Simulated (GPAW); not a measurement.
# BN (P1) in GPAW: reference runs

Aim: a first look at BN with PBE, on the cell as given.

Everything below comes from runs of GPAW 26.7.0. Logs are shortened: lines on timing, memory, paths and dates and some standing lists are left out, and cuts for length are marked. The log counts tension as positive stress, the text compression.

### 1 The structure

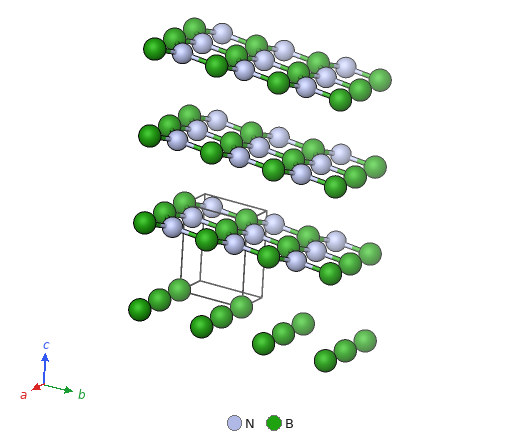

The structure, seen slightly off an axis (nitrogen light blue, boron green).

The cell comes from a database or a generator and needn't be the stable form of this composition.

### 2 Single point, PBE

Input file run.py:

```python
from ase import Atoms
from ase.dft.bandgap import bandgap
from ase.io import write
from ase.units import Bohr, GPa
from gpaw import GPAW, PW
from gpaw.elf import elf_from_dft_calculation

atoms = Atoms(['N', 'B'],
              cell=[[2.5080409239, 0.0, 0.0],
                    [-1.2467107647, 2.1762310413, 0.0],
                    [-0.6306650796, -1.0881155206, 3.02254]],
              scaled_positions=[[0.668506, 0.332385, 0.984999],
                                [0.979643, 0.983499, 0.001806]],
              pbc=True)

calc = GPAW(mode=PW(800),
            xc='PBE',
            kpts={'size': (13, 13, 9), 'gamma': True},
            occupations={'name': 'fermi-dirac', 'width': 0.05},
            nbands=11,
            convergence={'density': 1e-05, 'energy': 1e-05},
            maxiter=150,
            txt='gpaw.txt')
atoms.calc = calc
energy = atoms.get_potential_energy()
forces = atoms.get_forces()
stress = atoms.get_stress()
calc.write('gs.gpw')
write('result.traj', atoms)
print(f'Energy: {energy:.6f} eV')
print('Forces (eV/A):')
print(forces.round(4))
print('Stress (GPa):', (stress / GPa).round(3))
print('Fermi level:', round(calc.get_fermi_level(), 4), 'eV')
print(f'Gap: {bandgap(calc)[0]:.4f} eV, direct: {bandgap(calc, direct=True)[0]:.4f} eV')

# fields on the real-space grid
write('density.cube', atoms, data=calc.get_pseudo_density() * Bohr**3)
write('potential.cube', atoms, data=calc.get_electrostatic_potential())
write('elf.cube', atoms, data=elf_from_dft_calculation(calc).data)
```

Potentials or basis: GPAW PAW data sets (gpaw-data 1.2.1), pw.

Command:

```
> OMP_NUM_THREADS=1 python run.py
```

gpaw.txt:

```text
__  _  _
 | _ |_)|_||  |
 |__||  | ||/\| - 26.7.0

Input parameters:
  mode=PW(ecut=800.0),
  convergence={'density': 1e-05, 'energy': 1e-05},
  kpts=MonkhorstPack(size=(13, 13, 9), gamma=True),
  maxiter=150,
  nbands=11,
  occupations=Occupations(name='fermi-dirac', width=0.05),
  xc=XC(name='PBE')

Diagonalizing LCAO Hamiltonian
Converting LCAO to pw mode

       N

          B

Atoms  # Å, Bohr magnetons
|   | symbol |        x |         y |        z |    initial magnetic moments |
|---|--------|----------|-----------|----------|-----------------------------|
| 0 |      N | 0.641048 | -0.348446 | 2.977199 | ( 0.0000,  0.0000,  0.0000) |
| 1 |      B | 1.229707 |  2.138356 | 0.005459 | ( 0.0000,  0.0000,  0.0000) |

Unit cell  # Å
| periodic |         x |         y |        z |  lengths |     angles |
|----------|-----------|-----------|----------|----------|------------|
|      yes |  2.508041 |  0.000000 | 0.000000 | 2.508041 | 101.107046 |
|      yes | -1.246711 |  2.176231 | 0.000000 | 2.508041 | 101.107046 |
|      yes | -0.630665 | -1.088116 | 3.022540 | 3.273757 | 119.807365 |

Number of symmetries: 1
Symmetry operations  # r_c * U_cc + t_c -> r_c
|   | kind |            matrix            |
|---|------|------------------------------|
| 0 |  E   |  1, 0, 0,  0, 1, 0,  0, 0, 1 |

BZ-sampling:
  Number of BZ points: 1521
  Number of IBZ points: 761

  Monkhorst-Pack size: [13, 13, 9]
  Monkhorst-Pack shift: [0, 0, 0]

K-points  # in reciprocal-cell coordinates
|     |                                coordinates |     weight |
|-----|--------------------------------------------|------------|
|   0 | (  0.00000000,   0.00000000,   0.00000000) | 0.00065746 |
|   1 | (  0.00000000,   0.00000000,   0.11111111) | 0.00131492 |
|   2 | (  0.00000000,   0.00000000,   0.22222222) | 0.00131492 |
|   3 | (  0.00000000,   0.00000000,   0.33333333) | 0.00131492 |
|   4 | (  0.00000000,   0.00000000,   0.44444444) | 0.00131492 |
|   5 | (  0.00000000,   0.07692308,  -0.44444444) | 0.00131492 |
|   6 | (  0.00000000,   0.07692308,  -0.33333333) | 0.00131492 |
|   7 | (  0.00000000,   0.07692308,  -0.22222222) | 0.00131492 |
|   8 | (  0.00000000,   0.07692308,  -0.11111111) | 0.00131492 |
|   9 | (  0.00000000,   0.07692308,   0.00000000) | 0.00131492 |
| ... |                                            |            |
| 760 | (  0.46153846,   0.46153846,   0.44444444) | 0.00131492 |

Plane wave coefficients: 862
Cutoff: 800.0 eV

Spin-components: 1 (collinear spins)
Bands:           11
Projectors:      10
Spin-degeneracy: 2
Datatype:        complex128

Parallelization:
  kpt:    1
  domain: 1
  band:   1

Density:
  Valence electrons: 8.0
  Components: 1
  Grid points: [18 18 24]
  Charge: 0.0  # |e|

Potential:
  Grid points: [18 18 24]

species:
  N:
    name:    Nitrogen
    Z:       7.0
    valence: 5
    core:    2
    charge:  0.0  # [|e|]
    compensation charges:
      type: gauss
      rc: 0.18  # [Å]
      lmax: 2
    cutoffs:
      filter: 1.11  # [Å]
      core: 0.96  # [Å]
    projectors
    | kind |    occ | energy [eV] | rcut [Å] |
    |------|--------|-------------|----------|
    |   2s |  2.000 |     -18.583 |    0.603 |
    |   2p |  3.000 |      -7.089 |    0.529 |
    |    s |        |       8.629 |    0.603 |
    |    p |        |      20.123 |    0.529 |
    |    d |        |       0.000 |    0.577 |

    Using partial waves for N as LCAO basis

  B:
    name:    Boron
    Z:       5.0
    valence: 3
    core:    2
    charge:  0.0  # [|e|]
    compensation charges:
      type: gauss
      rc: 0.20  # [Å]
      lmax: 2
    cutoffs:
      filter: 1.14  # [Å]
      core: 1.38  # [Å]
    projectors
    | kind |    occ | energy [eV] | rcut [Å] |
    |------|--------|-------------|----------|
    |   2s |  2.000 |      -9.443 |    0.635 |
    |   2p |  1.000 |      -3.606 |    0.635 |
    |    s |        |      17.768 |    0.635 |
    |    p |        |      23.605 |    0.635 |
    |    d |        |       0.000 |    0.635 |

    Using partial waves for B as LCAO basis

Reference energy: -2151.211071  # eV

eigensolver:
  PPCG
  Converge bands: occupied
  niter=2

density mixing:
  MSR1-Mixer
  Pratt-step length: 0.05
  Maximum mixing coefficient: 0.75
  Old densities: 10
  SVD Regularization: 0.005
  Good broyden scale: 1.0
  Trust region scale: 1.0
  Backstep threshold: 4.0
  History deletion threshold: 6.0
  Fourier metric: weight=20.0, sigma=0.015

occupation numbers:
  Fermi-Dirac:
    width: 0.0500  # eV

poisson solver:
  ecut: 6400.0  # eV

xc functional:
  name: PBE with 2 nearest neighbor stencil

convergence criteria:
[... 6 lines left out ...]
|iter     | |      energy | eigst |  dens |
|---------|-|-------------|-------|-------|
|iter:   1| |  -18.970964 | +0.44 |       |
|iter:   2| |  -18.656498 | -1.50 | -0.65 |
|iter:   3| |  -17.477931 | -1.06 | -0.69 |
|iter:   4| |  -17.456324 | -2.50 | -1.33 |
|iter:   5| |  -17.455527 | -3.19 | -1.72 |
|iter:   6| |  -17.455708 | -4.63 | -2.33 |
|iter:   7| |  -17.455710 | -6.35 | -3.45 |
|iter:   8| |  -17.455710c| -7.87c| -4.01 |
|iter:   9| |  -17.455710c| -8.06c| -4.84 |
|iter:  10| |  -17.455710c| -9.20c| -5.75c|

Converged in 10 steps
Energy contributions relative to reference atoms: (reference = -2151.211071)

Energy contributions:
  Kinetic:          18.098347
  Coulomb:         -18.064877
  Zero:              0.099063
  External:          0.000000
  Xc:              -17.588243
  Entropy:          -0.000000
  Spinorbit:         0.000000
  ----------------------------
  Free energy:     -17.455710
  Extrapolated:    -17.455710

dipole moment: (2.192106, 1.898388, 2.215646)  # |e|*Ang

Fermi level: 6.254
Eigenvalues  # (at kpt = [0.000, 0.000, 0.000])
| band index |      eig [eV] | occ [0-2] |
|------------|---------------|-----------|
|          0 |       -12.943 |     2.000 |
|          1 |         1.539 |     2.000 |
|          2 |         2.856 |     2.000 |
|          3 |         4.477 |     2.000 |
|          4 |        10.827 |     0.000 |
|          5 |        15.527 |     0.000 |
|          6 |        17.632 |     0.000 |
|          7 |        18.225 |     0.000 |
|          8 |        20.204 |     0.000 |
|          9 |        30.644 |     0.000 |
|         10 |        32.602 |     0.000 |

Gap: 2.842 eV
Transition (v -> c):
  (s=0, k=631, n=3, [0.38, 0.38, 0.11]) -> (s=0, k=752, n=4, [0.46, 0.46, -0.44])
Direct/indirect transitions are different
Direct gap: 4.538 eV
Transition at: (s=0, k=501, n=3, [0.31, 0.31, -0.33])

Forces  # eV/Ang
|        x |        y |        z |
|----------|----------|----------|
| -1.66489 | -2.09032 |  0.58733 |  # N    0
|  1.66476 |  2.09046 | -0.58759 |  # B    1

Stress tensor  # eV/Ang^3
|         x |         y |         z |
|-----------|-----------|-----------|
|  0.020817 |  0.031256 | -0.003439 |
|  0.031256 | -0.054033 | -0.007377 |
| -0.003439 | -0.007377 | -0.045311 |

# Writing to gs.gpw (mode='')
```

Wall time 2.4 min (1 thread of Arm Neoverse V2, shared host); peak memory 0.38 GiB.

Results:

```
Free energy            : -17.4557 eV
Pressure               : 4.2 GPa
Largest force          : 2.736 eV/Å
Band gap on the k mesh : 2.84 eV, indirect (least direct gap 4.54 eV)
```

Forces in eV/Å, atoms in the order of the input:
```
N   -1.665 -2.090  0.587
B    1.665  2.090 -0.588
```

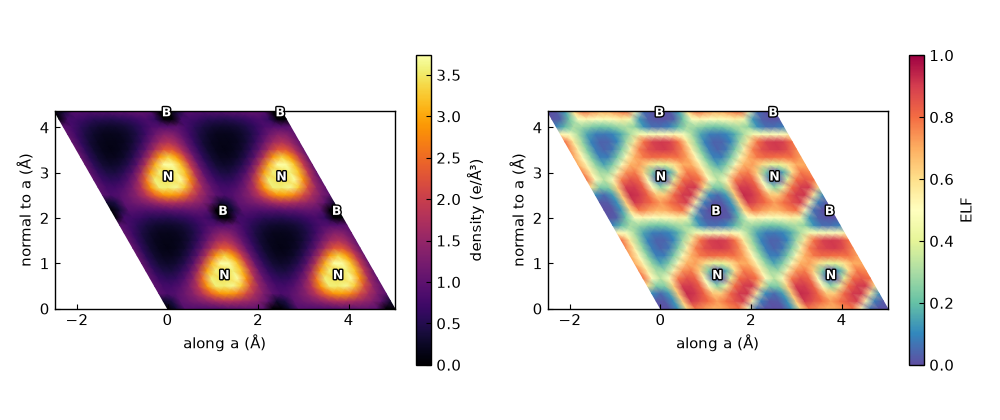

Density (left) and ELF (right) in the ab plane at z = 0.002 (fractional), which holds N and B. Only atoms in the plane are labelled. Both are smooth PAW fields of the valence electrons: close to the nuclei they are not physical.

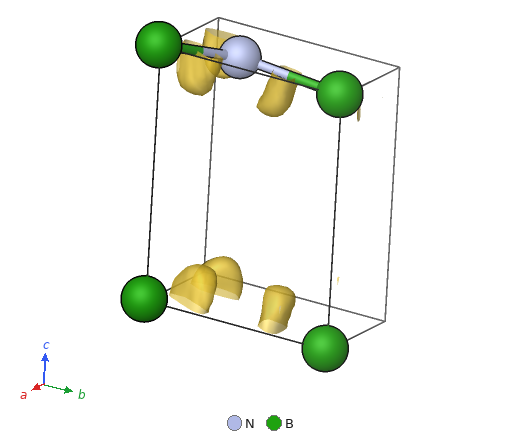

Surface of ELF = 0.85, just under the lower of the main maxima, in one cell; it is cut at the cell's faces.

The highest ELF values outside the cores: 0.93 on the B–N line, 0.7 Å from B; 0.91 on the N–B line, 0.7 Å from N.

Caveat: an odd mesh through Γ misses points on the zone boundary, where band edges often lie; forces of over 1 eV/Å show positions far from the minimum, so gaps and moduli don't describe the material at rest.
